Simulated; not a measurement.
# Nudged elastic band, with input and output: MgSi₃₂ (charge +2) (part 3 of 3)

The same run, continued: MgSi₃₂ (defect cell, 33 atoms in the cell, total charge +2); DFT PBE, scalar-relativistic, plane waves, PAW, no spin polarisation; cutoff 420 eV, 2×2×2 k-mesh, Gaussian smearing of 0.02 eV. The structure derives from a Materials Project entry. It belongs to a series of runs on one base structure; here: climbing-image band for the jump of Mg by 2.37 A.

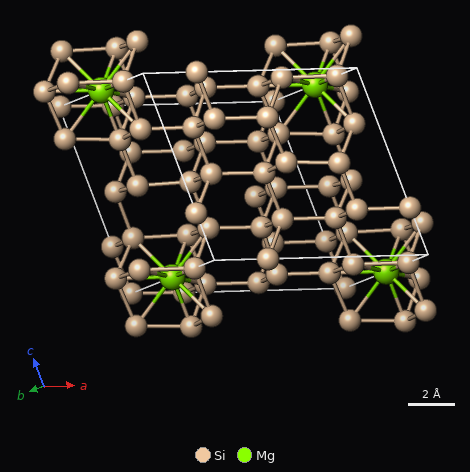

*The starting structure (ball-and-stick view of the cell of the calculation, seen at an oblique angle; bonded neighbours outside the cell are drawn too).*

The last band as extended XYZ (Å, eV, eV/Å)
```
33
Lattice="-5.4701 5.4701 -5.4701 5.4701 5.4701 5.4701 5.4701 -5.4701 -5.4701" Properties=species:S:1:pos:R:3:forces:R:3 image=0 energy=-22281.49274
Si    4.0828   -1.3688   -4.1012   -0.0006  -0.0002   0.0000
Si    6.7549   -1.2849   -1.2846    0.0001   0.0006  -0.0022
Si    1.3689    1.3689   -4.0828    0.0001   0.0003  -0.0001
Si    4.1012    4.1012   -4.0828   -0.0002   0.0000   0.0001
Si    4.1011    1.3690   -1.3877   -0.0002   0.0003   0.0002
Si    1.3689   -1.3875   -6.8390    0.0000   0.0002  -0.0004
Si    6.8574    1.3688    1.3689    0.0003   0.0005  -0.0001
Si   -1.3688    4.0829   -4.1012   -0.0003  -0.0004  -0.0002
Si    1.3689    4.1012   -1.3874    0.0004  -0.0003  -0.0004
Si   -1.3877    1.3691   -6.8391    0.0005   0.0000  -0.0002
Si    1.2845    1.2844    1.2847    0.0011   0.0021  -0.0006
Si    4.1858    4.1857    1.2846   -0.0021  -0.0012   0.0001
Si    1.3875   -1.3689   -1.3689   -0.0001   0.0001  -0.0005
Si   -1.2851    6.7551   -1.2849    0.0005   0.0001  -0.0013
Si    1.3688    6.8574    1.3688    0.0004   0.0005   0.0001
Si   -1.3690    1.3877   -1.3690    0.0000  -0.0004  -0.0003
Si    2.7350   -0.0001   -2.7352    0.0000   0.0001   0.0000
Si    5.4066    0.0636    0.0632   -0.0003   0.0000   0.0009
Si    0.0000    2.7351   -2.7351   -0.0002  -0.0001  -0.0001
Si    2.7350    5.4700   -2.7352    0.0002   0.0002  -0.0001
Si    2.7351    2.7351   -0.0437   -0.0002   0.0001  -0.0005
Si    0.0635    0.0638   -5.5340    0.0002  -0.0001   0.0005
Si    5.5137    2.7352    2.7350    0.0007  -0.0003   0.0000
Si   -2.7352    5.4266   -2.7351    0.0004  -0.0012  -0.0001
Si    0.0632    5.4069    0.0631    0.0005  -0.0008   0.0012
Si   -2.7351    2.7351   -5.4699    0.0002   0.0000  -0.0003
Si    5.4265   -2.7351   -2.7351   -0.0013   0.0005  -0.0002
Si    2.7351    5.5137    2.7350   -0.0004   0.0008  -0.0001
Si   -0.0636   -0.0634   -0.0638   -0.0001  -0.0004   0.0006
Si    2.7350    2.7351   -5.4266    0.0001   0.0001   0.0018
Si    5.4701    2.7351   -2.7352   -0.0002   0.0001   0.0000
Si    2.7350   -2.7350   -5.4699    0.0000   0.0000  -0.0003
Mg    2.7349    2.7355    2.7342    0.0005  -0.0012   0.0025
33
Lattice="-5.4701 5.4701 -5.4701 5.4701 5.4701 5.4701 5.4701 -5.4701 -5.4701" Properties=species:S:1:pos:R:3:forces:R:3 image=1 energy=-22281.21776
Si    4.0901   -1.3612   -4.1090   -0.0135   0.0180  -0.0180
Si    6.7465   -1.2764   -1.2347   -0.0455   0.0456  -0.1095
Si    1.3862    1.3750   -4.0812   -0.0202   0.0060  -0.0092
Si    4.0952    4.0839   -4.0812   -0.0060   0.0202  -0.0092
Si    4.1314    1.3388   -1.4112   -0.0719   0.0719   0.0434
Si    1.3862   -1.3889   -6.8451   -0.0202   0.0092  -0.0060
Si    6.8591    1.3750    1.3861   -0.0092   0.0060  -0.0202
Si   -1.3749    4.0812   -4.0840   -0.0060   0.0092  -0.0202
Si    1.3612    4.1089   -1.3800   -0.0180   0.0180  -0.0136
Si   -1.4111    1.3388   -6.8089    0.0434   0.0719  -0.0719
Si    1.2764    1.2347    1.2763   -0.0455   0.1094  -0.0457
Si    4.2355    4.1938    1.2763   -0.1094   0.0456  -0.0457
Si    1.3890   -1.3862   -1.3750   -0.0092   0.0202  -0.0060
Si   -1.3502    6.8203   -1.3503    0.0293  -0.0293   0.0293
Si    1.3612    6.8501    1.3611   -0.0180   0.0135  -0.0180
Si   -1.3387    1.4111   -1.3388   -0.0719  -0.0434  -0.0719
Si    2.7356   -0.0141   -2.7389   -0.0033   0.0236  -0.0026
Si    5.4019    0.0683    0.0929   -0.0240   0.0240  -0.0207
Si    0.0142    2.7388   -2.7346   -0.0236   0.0026  -0.0033
Si    2.7313    5.4560   -2.7346   -0.0026   0.0236  -0.0033
Si    2.7573    2.7128   -0.0975   -0.0829   0.0829   0.1115
Si    0.0930    0.0683   -5.5384   -0.0207   0.0240  -0.0240
Si    5.4926    2.7402    2.7299   -0.0006   0.0391  -0.0391
Si   -2.7401    5.4476   -2.7402   -0.0391   0.0006  -0.0391
Si    0.0196    5.4506    0.0195    0.0084  -0.0084   0.0084
Si   -2.7388    2.7345   -5.4560   -0.0026   0.0033  -0.0236
Si    5.3727   -2.7573   -2.7129    0.1114   0.0828  -0.0829
Si    2.7573    5.5675    2.7572   -0.0828  -0.1114  -0.0829
Si   -0.0682   -0.0930   -0.0683   -0.0240   0.0207  -0.0240
Si    2.7300    2.7401   -5.4477   -0.0391   0.0391  -0.0006
Si    5.4843    2.7345   -2.7389   -0.0236   0.0033  -0.0026
Si    2.7356   -2.7313   -5.4560   -0.0033   0.0026  -0.0236
Mg    2.5263    2.9439    2.5261    0.6441  -0.6443   0.6447
33
Lattice="-5.4701 5.4701 -5.4701 5.4701 5.4701 5.4701 5.4701 -5.4701 -5.4701" Properties=species:S:1:pos:R:3:forces:R:3 image=2 energy=-22280.67746
Si    4.0886   -1.3604   -4.1097   -0.0147   0.0208  -0.0208
Si    6.7570   -1.2869   -1.2031   -0.0568   0.0569  -0.0310
Si    1.3864    1.3796   -4.0852   -0.0086   0.0108  -0.0031
Si    4.0906    4.0837   -4.0852   -0.0108   0.0086  -0.0031
Si    4.1500    1.3201   -1.4340   -0.0518   0.0518   0.0241
Si    1.3864   -1.3850   -6.8497   -0.0086   0.0031  -0.0109
Si    6.8551    1.3796    1.3863   -0.0031   0.0108  -0.0086
Si   -1.3795    4.0851   -4.0838   -0.0108   0.0031  -0.0086
Si    1.3605    4.1097   -1.3816   -0.0209   0.0208  -0.0148
Si   -1.4339    1.3202   -6.7903    0.0241   0.0518  -0.0518
Si    1.2869    1.2030    1.2868   -0.0568   0.0310  -0.0570
Si    4.2672    4.1833    1.2868   -0.0310   0.0569  -0.0570
Si    1.3850   -1.3864   -1.3796   -0.0031   0.0086  -0.0109
Si   -1.3676    6.8377   -1.3677   -0.0052   0.0052  -0.0052
Si    1.3605    6.8516    1.3604   -0.0209   0.0147  -0.0208
Si   -1.3201    1.4339   -1.3202   -0.0518  -0.0241  -0.0518
Si    2.7291   -0.0163   -2.7453   -0.0045   0.0126  -0.0051
Si    5.4037    0.0664    0.0931   -0.0339   0.0339   0.0094
Si    0.0163    2.7452   -2.7411   -0.0125   0.0051  -0.0044
Si    2.7249    5.4538   -2.7411   -0.0051   0.0125  -0.0045
Si    2.7784    2.6917   -0.1429   -0.0789   0.0790   0.0522
Si    0.0933    0.0664   -5.5366    0.0094   0.0339  -0.0339
Si    5.4869    2.7337    2.7363   -0.0106   0.0319  -0.0319
Si   -2.7336    5.4533   -2.7337   -0.0319   0.0106  -0.0319
Si    0.0098    5.4603    0.0097   -0.0059   0.0059  -0.0059
Si   -2.7452    2.7410   -5.4539   -0.0051   0.0045  -0.0126
Si    5.3273   -2.7784   -2.6918    0.0522   0.0789  -0.0790
Si    2.7784    5.6129    2.7783   -0.0789  -0.0522  -0.0791
Si   -0.0664   -0.0932   -0.0665   -0.0339  -0.0094  -0.0339
Si    2.7365    2.7337   -5.4534   -0.0319   0.0319  -0.0106
Si    5.4864    2.7410   -2.7453   -0.0125   0.0044  -0.0050
Si    2.7291   -2.7249   -5.4539   -0.0045   0.0051  -0.0126
Mg    2.2919    3.1783    2.2917    0.6192  -0.6195   0.6200
33
Lattice="-5.4701 5.4701 -5.4701 5.4701 5.4701 5.4701 5.4701 -5.4701 -5.4701" Properties=species:S:1:pos:R:3:forces:R:3 image=4 energy=-22280.67795
Si    4.0858   -1.3661   -4.1041    0.0109  -0.0320   0.0320
Si    6.7943   -1.3241   -1.2248    0.0791  -0.0790  -0.0529
Si    1.3777    1.3839   -4.0968    0.0050  -0.0126   0.0046
Si    4.0863    4.0925   -4.0968    0.0126  -0.0051   0.0046
Si    4.1690    1.3012   -1.4609    0.0340  -0.0341  -0.0095
Si    1.3777   -1.3734   -6.8541    0.0050  -0.0045   0.0126
Si    6.8436    1.3839    1.3775    0.0046  -0.0126   0.0051
Si   -1.3838    4.0967   -4.0926    0.0126  -0.0046   0.0051
Si    1.3662    4.1040   -1.3844    0.0320  -0.0320   0.0108
Si   -1.4608    1.3012   -6.7714   -0.0094  -0.0340   0.0340
Si    1.3242    1.2248    1.3241    0.0791   0.0529   0.0790
Si    4.2454    4.1460    1.3241   -0.0529  -0.0791   0.0790
Si    1.3735   -1.3776   -1.3840    0.0045  -0.0051   0.0126
Si   -1.3773    6.8475   -1.3775    0.0059  -0.0059   0.0059
Si    1.3662    6.8545    1.3660    0.0320  -0.0109   0.0320
Si   -1.3011    1.4608   -1.3013    0.0340   0.0094   0.0341
Si    2.7175   -0.0119   -2.7541    0.0031  -0.0110   0.0086
Si    5.4227    0.0475    0.0662    0.0519  -0.0519  -0.0242
Si    0.0120    2.7540   -2.7527    0.0110  -0.0086   0.0031
Si    2.7161    5.4582   -2.7527    0.0086  -0.0110   0.0031
Si    2.8158    2.6544   -0.1646    0.0567  -0.0566   0.0306
Si    0.0664    0.0475   -5.5177   -0.0242  -0.0519   0.0520
Si    5.4841    2.7281    2.7420    0.0148  -0.0210   0.0210
Si   -2.7280    5.4562   -2.7281    0.0209  -0.0148   0.0210
Si    0.0000    5.4701   -0.0001    0.0053  -0.0053   0.0053
Si   -2.7539    2.7526   -5.4582    0.0086  -0.0031   0.0109
Si    5.3056   -2.8156   -2.6545    0.0307  -0.0566   0.0565
Si    2.8157    5.6346    2.8156    0.0567  -0.0307   0.0564
Si   -0.0474   -0.0663   -0.0476    0.0519   0.0242   0.0519
Si    2.7421    2.7281   -5.4562    0.0209  -0.0209   0.0147
Si    5.4821    2.7526   -2.7541    0.0110  -0.0031   0.0086
Si    2.7176   -2.7161   -5.4582    0.0031  -0.0086   0.0109
Mg    1.8105    3.6597    1.8103   -0.6204   0.6200  -0.6195
33
Lattice="-5.4701 5.4701 -5.4701 5.4701 5.4701 5.4701 5.4701 -5.4701 -5.4701" Properties=species:S:1:pos:R:3:forces:R:3 image=5 energy=-22281.21886
Si    4.0801   -1.3726   -4.0976    0.0007  -0.0390   0.0390
Si    6.8154   -1.3453   -1.2703    0.0829  -0.0828  -0.1117
Si    1.3713    1.3818   -4.1033    0.0026  -0.0236   0.0034
Si    4.0884    4.0989   -4.1033    0.0236  -0.0026   0.0034
Si    4.1708    1.2994   -1.4607    0.0240  -0.0240   0.0208
Si    1.3713   -1.3669   -6.8519    0.0026  -0.0034   0.0236
Si    6.8371    1.3817    1.3711    0.0034  -0.0236   0.0026
Si   -1.3817    4.1032   -4.0990    0.0236  -0.0034   0.0026
Si    1.3727    4.0975   -1.3902    0.0390  -0.0390   0.0007
Si   -1.4605    1.2994   -6.7695    0.0208  -0.0240   0.0240
Si    1.3453    1.2703    1.3452    0.0829   0.1118   0.0828
Si    4.1999    4.1249    1.3452   -0.1118  -0.0829   0.0828
Si    1.3670   -1.3712   -1.3818    0.0034  -0.0026   0.0236
Si   -1.3871    6.8573   -1.3873   -0.0084   0.0084  -0.0084
Si    1.3727    6.8602    1.3725    0.0390  -0.0007   0.0390
Si   -1.2993    1.4606   -1.2995    0.0240  -0.0208   0.0240
Si    2.7136   -0.0073   -2.7539    0.0092  -0.0061   0.0202
Si    5.4414    0.0288    0.0434    0.0719  -0.0719  -0.0435
Si    0.0074    2.7538   -2.7566    0.0061  -0.0202   0.0092
Si    2.7164    5.4628   -2.7566    0.0202  -0.0061   0.0092
Si    2.8263    2.6439   -0.1329    0.0453  -0.0452   0.1092
Si    0.0435    0.0288   -5.4990   -0.0434  -0.0719   0.0719
Si    5.4826    2.7288    2.7412    0.0135  -0.0180   0.0180
Si   -2.7287    5.4577   -2.7289    0.0180  -0.0135   0.0180
Si   -0.0174    5.4876   -0.0175   -0.0293   0.0294  -0.0294
Si   -2.7537    2.7565   -5.4628    0.0202  -0.0092   0.0061
Si    5.3374   -2.8261   -2.6440    0.1093  -0.0453   0.0451
Si    2.8262    5.6029    2.8261    0.0454  -0.1093   0.0450
Si   -0.0287   -0.0434   -0.0289    0.0719   0.0435   0.0719
Si    2.7414    2.7288   -5.4578    0.0180  -0.0180   0.0135
Si    5.4775    2.7566   -2.7539    0.0061  -0.0092   0.0202
Si    2.7136   -2.7163   -5.4628    0.0092  -0.0202   0.0061
Mg    1.5759    3.8943    1.5756   -0.6438   0.6435  -0.6431
33
Lattice="-5.4701 5.4701 -5.4701 5.4701 5.4701 5.4701 5.4701 -5.4701 -5.4701" Properties=species:S:1:pos:R:3:forces:R:3 image=6 energy=-22281.49274
Si    4.0590   -1.3674   -4.1026   -0.0012  -0.0004  -0.0001
Si    6.8376   -1.3675   -1.3241    0.0001  -0.0001   0.0018
Si    1.3676    1.3675   -4.1027    0.0001   0.0002   0.0000
Si    4.1025    4.1027   -4.1027    0.0002  -0.0002  -0.0001
Si    4.1663    1.3040   -1.4314   -0.0001  -0.0002   0.0005
Si    1.3676   -1.3675   -6.8374    0.0000  -0.0002  -0.0003
Si    6.8377    1.3675    1.3674   -0.0001   0.0002  -0.0001
Si   -1.3676    4.1026   -4.1027    0.0001   0.0000   0.0000
Si    1.3676    4.1026   -1.4112    0.0001   0.0002  -0.0005
Si   -1.4307    1.3043   -6.7745   -0.0008  -0.0005   0.0012
Si    1.3676    1.3239    1.3674   -0.0003  -0.0007   0.0000
Si    4.1462    4.1025    1.3675    0.0008   0.0004  -0.0001
Si    1.3676   -1.3675   -1.3673    0.0000   0.0000  -0.0003
Si   -1.4309    6.9013   -1.4313   -0.0004   0.0001   0.0006
Si    1.3675    6.8812    1.3675    0.0004   0.0013  -0.0002
Si   -1.3040    1.4311   -1.3043    0.0000   0.0003   0.0009
Si    2.7151   -0.0014   -2.7365    0.0002   0.0000  -0.0004
Si    5.4715   -0.0014    0.0198    0.0003  -0.0001  -0.0001
Si    0.0015    2.7365   -2.7552    0.0003   0.0002   0.0002
Si    2.7337    5.4688   -2.7550   -0.0003  -0.0004  -0.0004
Si    2.8182    2.6518   -0.0830   -0.0012   0.0021   0.0001
Si    0.0198   -0.0013   -5.4688    0.0005  -0.0004   0.0001
Si    5.4903    2.7366    2.7336   -0.0004   0.0000  -0.0003
Si   -2.7365    5.4501   -2.7364    0.0000   0.0001  -0.0005
Si   -0.0831    5.5531   -0.0828    0.0021  -0.0011  -0.0006
Si   -2.7363    2.7548   -5.4688   -0.0002   0.0006   0.0000
Si    5.3876   -2.8175   -2.6524    0.0001  -0.0005  -0.0013
Si    2.8177    5.5528    2.8180    0.0006  -0.0001  -0.0022
Si    0.0013   -0.0198    0.0014    0.0005  -0.0003  -0.0001
Si    2.7337    2.7364   -5.4504    0.0000   0.0002   0.0001
Si    5.4716    2.7553   -2.7366    0.0000  -0.0005  -0.0002
Si    2.7153   -2.7337   -5.4687   -0.0004   0.0003  -0.0002
Mg    1.3679    4.1027    1.3667   -0.0012  -0.0005   0.0025
```

Key numbers

```tsv
quantity	value
outcome	converged
highest image above the start	1.071 eV
highest image above the end	1.071 eV
electrons treated	136
wall time	4.8 min (CPU time 13 min)
peak memory	2.8 GiB
```

Notes

Whether the highest image is a saddle point, and of what order, was not checked.

Hardware: 4 threads of Arm Neoverse V1. The host was shared with other jobs. The program was a development build.
